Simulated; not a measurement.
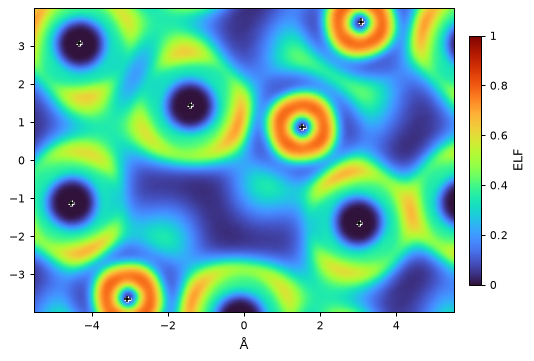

The electron localisation function on a plane through atoms (crosses mark nuclei in the plane).

These are results of DFT PBE, spin-orbit coupling, plane waves, PAW, not measurements.

Candidates:
A. NbSb2, a = 10.35 Å, b = 3.68 Å, c = 8.42 Å, α = 90.00°, β = 120.11°, γ = 90.00°. Space group C2/m; started from the NbSb2 prototype.
B. ZrSnTe, a = 4.10 Å, b = 4.10 Å, c = 8.80 Å, α = 90.00°, β = 90.00°, γ = 90.00°. Space group P4/nmm; a structure from a database of computed crystals, not necessarily the ambient phase; started from the ZrSnTe prototype, which need not be the ambient phase.

> Which candidate gave the map?

Candidate A: NbSb2 on the (010) plane of the conventional cell, which holds Nb and Sb. Nb–Sb (2.92 Å): the ELF peaks at about 0.65 between the atoms. Nb–Sb (3.01 Å): the ELF peaks at about 0.70 between the atoms.

Of two timed runs behind this (inputs of 6 atoms), the shorter needed 7.3 min of wall time and the longer 9.6 min, on 4 threads of Arm Neoverse V2. The hosts were shared with other jobs. The program was a development build.
